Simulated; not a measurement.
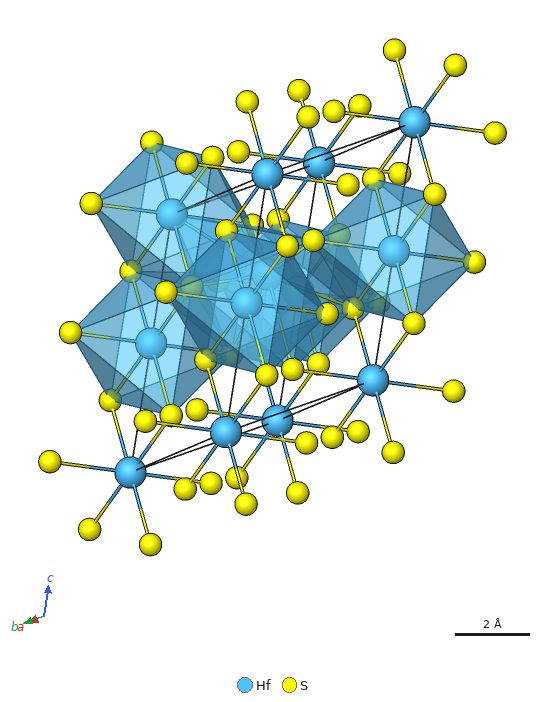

*The input geometry (polyhedral view of the cell of the calculation, seen at an oblique angle; polyhedra are completed across the faces of the cell).*

**Single-point calculation of Hf3S8 (charge −4)**

Hf3S8 (defect cell, 11 atoms in the cell, total charge −4), computed with DFT LDA, scalar-relativistic, plane waves, PAW, no spin polarisation.

The structure derives from a Materials Project entry. Figures and captions count atoms from 1; the log counts them from 0 in places.

Log:
```
Engine: dft, aarch64-unknown-linux-gnu
Pseudopotentials: kind: paw
Pseudopotential: Hf, paw, valence charge 26, recommended cutoff 420 eV (normal), Hf.paw
Pseudopotential: S, paw, valence charge 6, recommended cutoff 420 eV (normal), S.paw
Functional definition: SPW92
  exchange = slater_x
  correlation = pw_c
Crystal: 11 atoms, lattice volume = 249.071 Å³
Basis set: ecut = 420 eV, 4893 PW (Γ)
Bands: 78, of which v1, the nominal top of the filled ones, is band 65 counted from 1 (64 counted from 0)
Symmetry: 1 space group operations
Space group: P1 (ITA 1), of the structure as read, at distance tolerance 6.3e-5 Å
k-points: 36 of 64 (time reversal used)
Non-local potential: Hf, projectors of the file, l = 0: 3, l = 1: 2, l = 2: 2, l = 3: 3
Non-local potential: S, projectors of the file, l = 0: 2, l = 1: 2, l = 2: 2
PAW form: soft (Blöchl's): semilocal exchange-correlation on the pseudo side does not see the compensation charge
PAW frozen core: Hf, regenerated for the run's functional, and the local potential with it (the file was generated under x = pbe(κ = 0.804, μ = 0.2195149727645171), c = pbe(β = 0.06672455060314922))
PAW frozen core: S, regenerated for the run's functional, and the local potential with it (the file was generated under x = pbe(κ = 0.804, μ = 0.2195149727645171), c = pbe(β = 0.06672455060314922))
PAW one-centre angular grid: Hf, 590 points (default); XC on 64 Gauss nodes
PAW one-centre angular grid: S, 110 points (default); XC on 64 Gauss nodes
Initial density: superposition of atomic densities (neutral atoms scaled as one to the charged cell's electrons: chi_scale 0, normalization atom), corrected by the library's trained network
Initial wavefunctions: pseudopotential atomic-orbital guess
Functional: x = slater, c = lda
SCF iter   1: F=—  HF=-53398.203465 eV  |F-HF|=—  |Δ(HF+E_count)|=         —  Δρ=1.43e-1  dr2=1.18e2  ethr=1.77e-3  ⟨swp⟩=6.7  Hψ=12311  notcnv=0  defer=58
preconditioner: auto → Resta (q_TF=auto, 2.448 Å⁻¹)  ε∞=6.3  [insulator: Δε(μ)=2.327 eV  Ē_g=11.355 eV  σ=0.050 eV  W_gap=1.00  n_scr=70 (ndim 8)  ℏωp=26.2 eV  f_vac=0.026  D(μ)=0.00/eV (n_scr^D=0)  ε∞_Penn≈6.3]
SCF iter   2: F=—  HF=-53369.349083 eV  |F-HF|=—  |Δ(HF+E_count)|=    2.89e1  Δρ=3.73e-2  dr2=1.26e1  ethr=1.77e-3  ⟨swp⟩=4.6  Hψ=8218  notcnv=0  defer=227
SCF iter   3: F=—  HF=-53364.012546 eV  |F-HF|=—  |Δ(HF+E_count)|=    5.34e0  Δρ=2.32e-2  dr2=2.07e0  ethr=1.77e-3  ⟨swp⟩=4.3  Hψ=7223  notcnv=0  defer=231
SCF iter   4: F=—  HF=-53363.237800 eV  |F-HF|=—  |Δ(HF+E_count)|=   7.75e-1  Δρ=1.14e-2  dr2=4.87e-1  ethr=1.59e-3  ⟨swp⟩=3.7  Hψ=6087  notcnv=0  defer=233
SCF iter   5: F=—  HF=-53363.432025 eV  |F-HF|=—  |Δ(HF+E_count)|=   1.94e-1  Δρ=8.03e-3  dr2=5.47e-1  ethr=3.74e-4  ⟨swp⟩=4.1  Hψ=5468  notcnv=0  defer=232
SCF iter   6: F=—  HF=-53363.330379 eV  |F-HF|=—  |Δ(HF+E_count)|=   1.02e-1  Δρ=3.32e-3  dr2=8.28e-2  ethr=3.74e-4  ⟨swp⟩=3.9  Hψ=5042  notcnv=0  defer=231
SCF iter   7: F=—  HF=-53363.321735 eV  |F-HF|=—  |Δ(HF+E_count)|=   8.64e-3  Δρ=2.04e-3  dr2=2.53e-2  ethr=6.37e-5  ⟨swp⟩=3.5  Hψ=5261  notcnv=0  defer=231
SCF iter   8: F=—  HF=-53363.313046 eV  |F-HF|=—  |Δ(HF+E_count)|=   8.69e-3  Δρ=6.11e-4  dr2=1.81e-3  ethr=1.95e-5  ⟨swp⟩=2.2  Hψ=4385  notcnv=0  defer=230
SCF iter   9: F=—  HF=-53363.312961 eV  |F-HF|=—  |Δ(HF+E_count)|=   8.46e-5  Δρ=2.25e-4  dr2=2.94e-4  ethr=1.39e-6  ⟨swp⟩=2.0  Hψ=4920  notcnv=0  defer=230
SCF iter  10: F=—  HF=-53363.312909 eV  |F-HF|=—  |Δ(HF+E_count)|=   5.16e-5  Δρ=5.80e-5  dr2=1.16e-5  ethr=2.26e-7  ⟨swp⟩=2.0  Hψ=4172  notcnv=0  defer=230
SCF iter  11: F=—  HF=-53363.312768 eV  |F-HF|=—  |Δ(HF+E_count)|=   1.42e-4  Δρ=3.43e-5  dr2=5.49e-6  ethr=8.92e-9  ⟨swp⟩=2.0  Hψ=5077  notcnv=0  defer=230
SCF iter  12: F=—  HF=-53363.312764 eV  |F-HF|=—  |Δ(HF+E_count)|=   3.99e-6  Δρ=1.41e-5  dr2=7.87e-7  ethr=4.22e-9  ⟨swp⟩=2.0  Hψ=4923  notcnv=0  defer=230
SCF iter  13: F=—  HF=-53363.312764 eV  |F-HF|=—  |Δ(HF+E_count)|=   1.33e-7  Δρ=6.31e-6  dr2=1.65e-7  ethr=6.05e-10  ⟨swp⟩=2.6  Hψ=4621  notcnv=0  defer=230
SCF iter  14: F=-53363.312764 eV  HF=-53363.312764 eV  |F-HF|=1.08e-8  |Δ(HF+E_count)|=   1.16e-9  Δρ=2.17e-6  dr2=2.00e-8  ethr=7.69e-11  ⟨swp⟩=18.6  Hψ=24390  notcnv=0
SCF 1 converged in 14 iterations: F = -53363.312764 eV  dr2 = 2.00e-8
  greatest PAW one-centre occupation: 0.998 electrons in one spin orbital (limit 2), on the Hf atom at site 2 (counted from 0), in its partial waves of l = 3
```

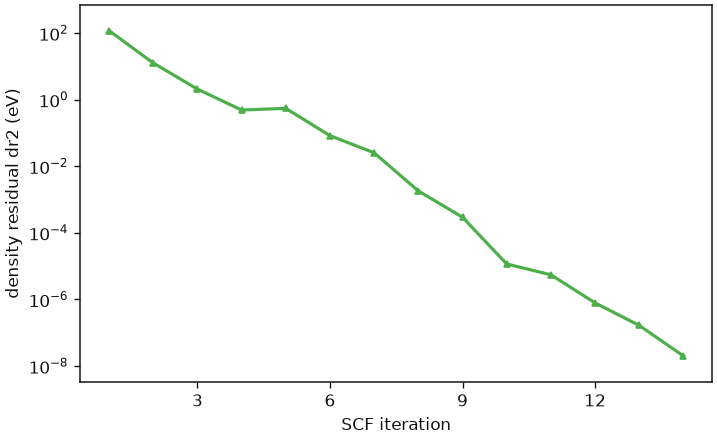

*Convergence of the self-consistent field: density residual dr2 against the SCF iteration.*

The residual falls almost steadily, with no more than small rises.

```
SCF converged after 14 iterations
Free energy (F): -53363.312764 eV
Harris-Foulkes:  -53363.312764 eV  (|F-HF|=1.08e-8)
Internal energy: -53363.312738 eV  (E = F + TS)
E sigma→0 (E₀):  -53363.312751 eV
Entropy (-TS):   -0.000026 eV (-0.002 meV/atom)
Fermi energy:    8.632169 eV
--- Per-component energies (eV) ---
  E_band       = -693.071815
  E_kinetic    = 2200.037582
  E_local      = -25917.156393  (includes V_loc(G=0)·N_el)
  E_nonlocal   = -3452.065510
  E_hartree    = 11923.571200
  E_xc         = -1706.015897
  E_vxc        = -1557.270949  (∫ρ·V_xc dr)
  E_paw        = -24615.873448  (= ΣΔE_a)
  E_vpaw       = 4186.250739  (= ΣTr[D̂ρ^β])
  E_aug_tail   = 0.000009  (compensation charges beyond the density's cutoff)
  E_ewald      = -11804.407590
  E_core_change = 8.597308  (= ΣΔE_core)
  E_smearing   = -0.000026  (= −TS)
  E_closure    = -0.000000  (closes the sum)
  E_deformation_potential = -59.112392  (in the stress; not in F)
  Σ components = -53363.312764   (vs F -53363.312764, Δ=0.00e0)
--- Forces (eV/Å), atoms counted from 1 ---
  atom   1  Hf     8.01552836    -4.76267082     3.55102376
  atom   2  Hf    -3.34563732    -0.88215216     1.17289277
  atom   3  Hf     1.15675968     0.18206183    -1.20056303
  atom   4  S     -4.83486697     2.43550058    -5.19102813
  atom   5  S     -1.08370175     0.46965808     1.25042059
  atom   6  S      0.45365914     0.45185615     0.61832391
  atom   7  S     -0.58564375     0.12101233     0.37893349
  atom   8  S      0.79453432     0.76858648    -1.03145021
  atom   9  S      0.32227821     1.34628278     0.75709491
  atom  10  S     -0.52049389    -0.24898501    -0.74825317
  atom  11  S     -0.37241874     0.11885472     0.44263071
  max |Σ_I F_I| component: 2.56e-5 eV/Å
--- Stress (GPa, compression-positive) ---
       -1.825636      -1.347780       5.745121
       -1.347780      -4.924830      -1.359357
        5.745121      -1.359357      -0.057712
  P = ⅓ Tr σ = -2.2694 GPa (-22.694 kbar)
--- Band table (eV; the first three rows and the last of 36) ---
  k-point 0: bands = ["-54.0620", "-54.0567", "-53.6860", "-23.0065", "-22.8888", "-22.8204", "-22.7625", "-22.7015", "-22.6813", "-22.6663", "-22.4786", "-22.4169", "-5.7120", "-4.6720", "-4.4217", "-4.1351", "-4.0834", "-4.0108", "-4.0076", "-4.0017", "-4.0000", "-3.9984", "-3.9913", "-3.9896", "-3.9832", "-3.9735", "-3.9630", "-3.9448", "-3.9241", "-3.8303", "-3.7207", "-3.5879", "-3.5800", "-3.5720", "-3.5550", "-3.5268", "-3.4558", "-3.4007", "-3.0639", "-2.7241", "-2.5155", "2.2299", "2.5806", "2.7125", "3.4292", "3.8646", "3.9644", "4.5629", "4.7957", "4.8867", "5.0239", "5.2552", "5.3252", "5.3934", "5.6970", "6.3214", "6.5821", "6.9365", "7.0721", "7.3311", "7.4089", "7.5764", "8.1218", "8.2800", "8.3999", "8.8299", "9.0943", "9.2168", "10.9209", "10.9710", "11.4610", "11.5554", "11.7034", "11.8859", "12.2104", "12.4826", "12.8342", "13.2275"]
  k-point 1: bands = ["-54.0614", "-54.0573", "-53.6860", "-22.9869", "-22.8870", "-22.8296", "-22.7517", "-22.7009", "-22.6858", "-22.6823", "-22.4830", "-22.4174", "-5.5871", "-4.6791", "-4.4991", "-4.1307", "-4.0839", "-4.0336", "-4.0099", "-3.9994", "-3.9980", "-3.9945", "-3.9917", "-3.9853", "-3.9806", "-3.9734", "-3.9661", "-3.9471", "-3.9203", "-3.8595", "-3.6925", "-3.5904", "-3.5800", "-3.5709", "-3.5552", "-3.5403", "-3.4587", "-3.3966", "-3.1784", "-2.7606", "-2.5113", "2.4914", "2.8337", "3.0875", "3.6176", "3.8815", "3.9615", "4.4538", "4.6613", "4.8211", "4.9980", "5.1622", "5.2688", "5.4725", "5.8861", "6.1063", "6.2740", "6.6180", "6.8358", "6.9346", "7.1441", "7.3528", "7.7174", "8.1687", "8.5166", "9.1307", "9.2698", "9.4435", "10.7371", "10.9648", "11.2715", "11.5427", "11.6301", "11.8319", "12.3027", "12.7297", "12.9427", "13.5898"]
  k-point 2: bands = ["-54.0605", "-54.0581", "-53.6860", "-22.9613", "-22.8900", "-22.8397", "-22.7231", "-22.7210", "-22.6981", "-22.6879", "-22.4875", "-22.4178", "-5.4154", "-4.7391", "-4.5846", "-4.1255", "-4.0846", "-4.0511", "-4.0078", "-3.9990", "-3.9951", "-3.9944", "-3.9938", "-3.9886", "-3.9767", "-3.9726", "-3.9673", "-3.9541", "-3.9374", "-3.8642", "-3.6384", "-3.5933", "-3.5813", "-3.5718", "-3.5531", "-3.5176", "-3.5023", "-3.3932", "-3.2882", "-2.7972", "-2.5088", "2.8563", "3.1281", "3.5495", "3.7787", "3.8543", "4.1201", "4.3454", "4.4746", "4.7200", "5.0130", "5.1271", "5.2016", "5.2904", "5.6910", "5.8821", "6.0967", "6.2621", "6.6026", "6.8943", "7.0475", "7.0970", "7.4321", "8.0420", "8.5331", "9.2421", "9.3209", "10.2936", "10.4374", "10.5348", "10.9364", "11.4728", "11.6302", "11.9615", "12.3384", "13.1863", "13.2773", "13.4510"]
  k-point 35: bands = ["-54.0605", "-54.0581", "-53.6860", "-22.9613", "-22.8901", "-22.8398", "-22.7232", "-22.7210", "-22.6980", "-22.6880", "-22.4875", "-22.4178", "-5.2008", "-4.7427", "-4.6039", "-4.1385", "-4.0847", "-4.0624", "-4.0061", "-3.9956", "-3.9953", "-3.9943", "-3.9914", "-3.9883", "-3.9773", "-3.9711", "-3.9685", "-3.9525", "-3.9436", "-3.8476", "-3.6197", "-3.5993", "-3.5850", "-3.5706", "-3.5600", "-3.5581", "-3.5345", "-3.4409", "-3.3468", "-2.8527", "-2.6741", "3.0195", "3.3395", "3.3630", "3.7954", "4.0452", "4.2804", "4.4138", "4.6009", "4.7476", "4.8333", "5.0500", "5.2048", "5.4576", "5.5084", "5.9297", "6.1821", "6.5203", "6.6314", "6.7183", "6.9309", "7.1191", "7.3902", "7.6277", "8.0864", "9.2706", "9.6437", "10.3248", "10.6044", "10.8046", "11.1868", "11.4281", "11.7090", "11.8218", "12.4761", "12.9543", "12.9818", "13.2116"]
```

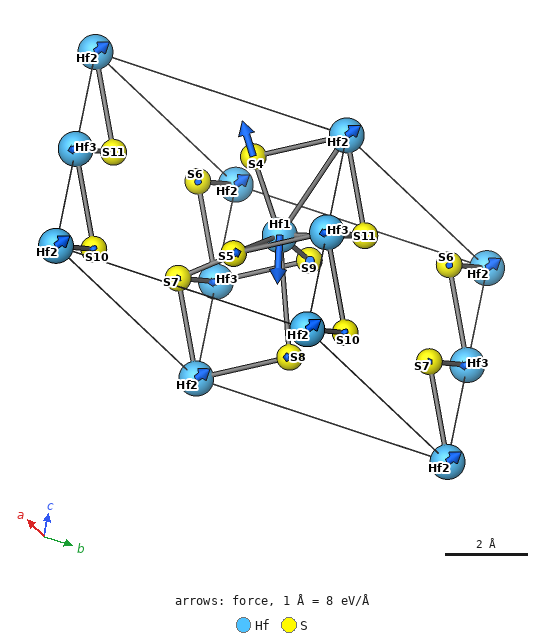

*Forces on the atoms as blue arrows (ball-and-stick view of the cell of the calculation, seen at an oblique angle; atoms are numbered from 1 in the order of the input); the smallest are left out.*

The largest act on Hf1 (9.98 eV/Å); S4 (7.50 eV/Å); Hf2 (3.65 eV/Å). The geometry is not a stationary point of this energy.

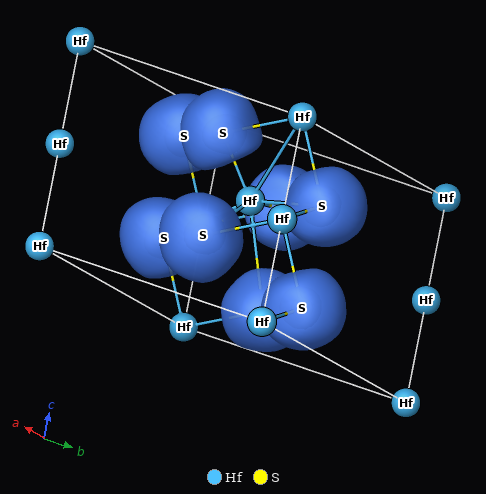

*Isosurface of the ELF at 0.75 (blue), seen at an oblique angle. Core shells and regions of very low density are left out. Sticks mark near contacts. The outline is the calculation cell.*

Values along some short contacts: Hf–S (2.03 Å): the ELF is about 0.45 at the midpoint. Hf–Hf (3.08 Å): the ELF is about 0.25 at the midpoint. In a PAW calculation such maps are meaningful between the atoms, not at the nuclei.

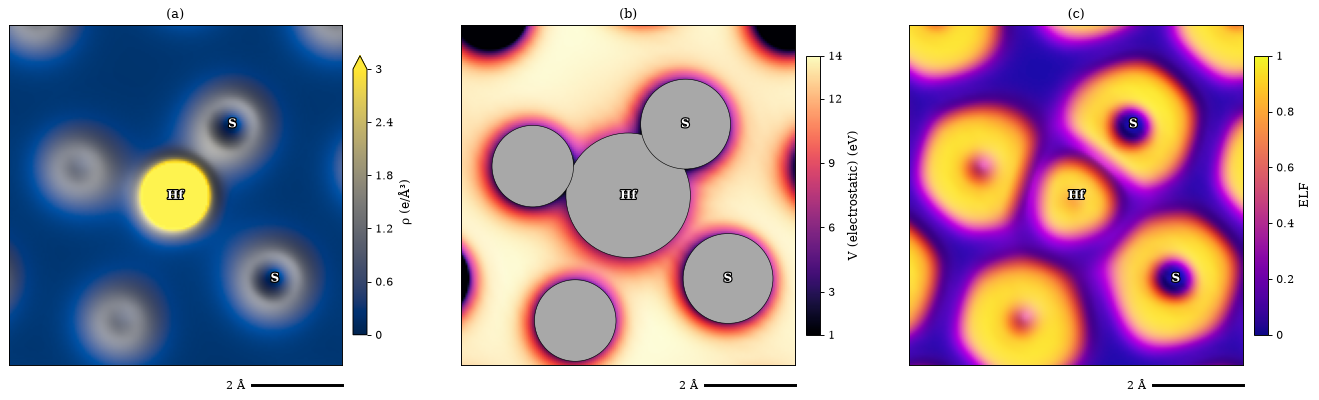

*(a) valence pseudo-density; (b) electrostatic potential energy of an electron; (c) ELF on the (010) plane of the calculation cell. Grey discs, where drawn, cover atomic cores.*

Atoms in the plane: Hf and S. Hf–S (2.03 Å): ρ at the midpoint is about 1.3 e/Å³; the ELF is about 0.45 at the midpoint. Away from the nuclei the density in this plane falls to 0.02 e/Å³ at its lowest. The strong features right at Hf lie inside the PAW spheres (semicore, d or f shells) and say nothing about bonding. Outside the cores the potential energy rises away from the atoms and is highest about 2.0 Å from the nearest atoms; outside the discs it spans about 12 eV, and its zero is arbitrary.

This output came from the following input.

Input:
```yaml
crystal:
  lattice:
    - [-1.778369426, -3.0802262006, -5.6836595072]
    - [-1.778369426, -3.0802262006, 5.6836595072]
    - [-3.5567388522, 6.1604524011, 0.0]
  atoms:
    - { symbol: Hf, position: [0.5378705953, 0.5378705953, 0.6022852977] }
    - { symbol: Hf, position: [0.0, 0.0, 0.0] }
    - { symbol: Hf, position: [0.0, 0.0, 0.5] }
    - { symbol: S, position: [0.7938523428, 0.5394809906, 0.8333333333] }
    - { symbol: S, position: [0.7938523428, 0.5394809906, 0.3333333333] }
    - { symbol: S, position: [0.2938523428, 0.0394809906, 0.8333333333] }
    - { symbol: S, position: [0.2938523428, 0.0394809906, 0.3333333333] }
    - { symbol: S, position: [0.2061476572, 0.4605190094, 0.1666666667] }
    - { symbol: S, position: [0.2061476572, 0.4605190094, 0.6666666667] }
    - { symbol: S, position: [0.7061476572, 0.9605190094, 0.1666666667] }
    - { symbol: S, position: [0.7061476572, 0.9605190094, 0.6666666667] }
total_charge: -4
basis:
  ecutwfc: 420
kpoints:
  mp_grid: { grid: [4, 4, 4] }
hamiltonian:
  xc: lda
  pseudopotentials: { kind: paw }
scf:
  occupations: { method: gaussian, width: 0.05 }
output:
  forces: true
  stress: true
  eigenvalues: true
  write_density: true
  write_potential: true
  elf: true
  volumetric_format: npy
```

Launched with:
```bash
dft run input.yaml --threads 4 --pin off --max-ram 8192MiB --backend cpu --events-out ev --progress --plain --runs-dir out
```

Key numbers:

```json
{"quantity": "outcome", "value": "converged"}
{"quantity": "electrons treated", "value": "130"}
{"quantity": "free energy", "value": "−53363.3128 eV"}
{"quantity": "Fermi energy", "value": "8.632 eV"}
{"quantity": "gap on the k-point mesh", "value": "0.20 eV"}
{"quantity": "pressure", "value": "−2.27 GPa"}
{"quantity": "largest force (length of the vector)", "value": "9.977 eV/Å"}
{"quantity": "hardware", "value": "4 threads of Arm Neoverse N1, 98 GiB of memory available, shared host"}
{"quantity": "wall time", "value": "60 s (CPU time 3.9 min)"}
{"quantity": "peak memory", "value": "0.92 GiB"}
```

Remarks:

Spin–orbit coupling is left out, which matters for Hf.
